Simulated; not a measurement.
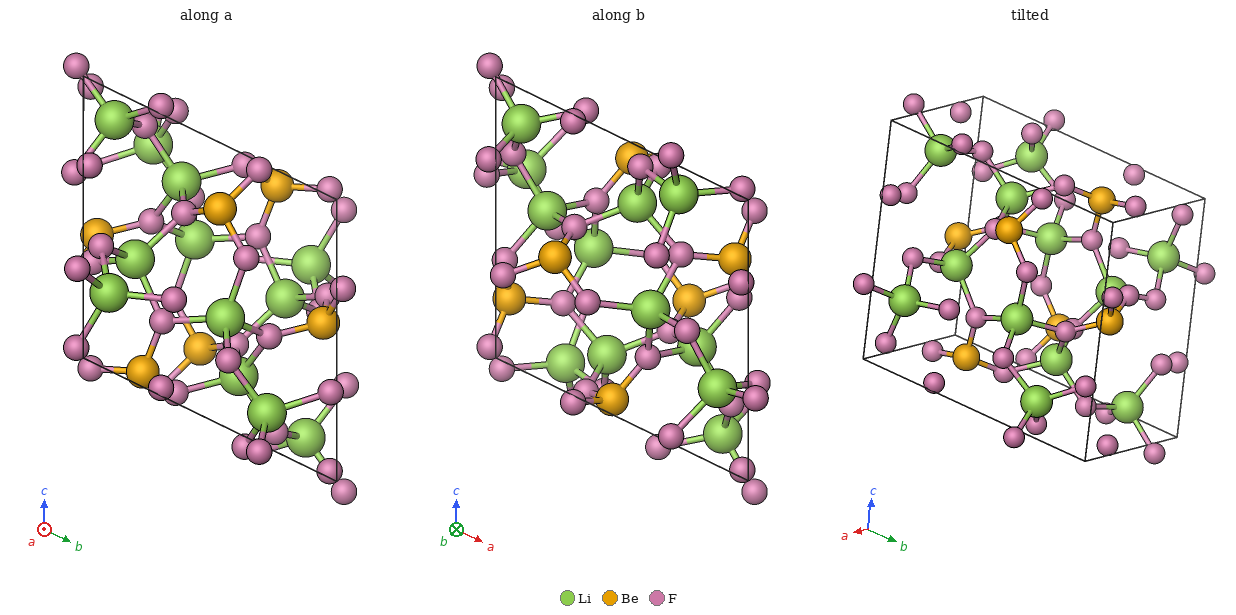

A ball-and-stick rendering, viewed along the a axis, along the b axis and slightly off an axis. Thin lines show the unit cell, with boundary atoms drawn in all their periodic places.

Treated as bonds: Be–F up to 1.97 Å, F–Li up to 2.33 Å (cut-off distances).

The composition is Li2BeF4.

Q: Describe the environment of the F atoms.

A: Each F has two Li and one Be.

Q: How many neighbours does Li have, and of what kind?

A: Four F in a distorted tetrahedral arrangement.

Q: Does the bonding give isolated units, chains, sheets or a framework?

A: With all bonds counted the structure is a three-dimensional framework. Leaving out the bonds to Li, what remains is separate BeF4 groups.

Its origin is a structure as deposited in the Crystallography Open Database. The atoms were relaxed in a fixed cell with the program, DFT, PBE, plane-wave PAW, scalar-relativistic.

The run behind this (42 atoms in its input) took 92 s on one thread of Arm Neoverse V2. Command: `dft run input.yaml --threads 1 --pin off --max-ram 3072MiB --backend cpu --events-out ev --progress --plain --runs-dir out`. The host was shared, and the program was a development build.
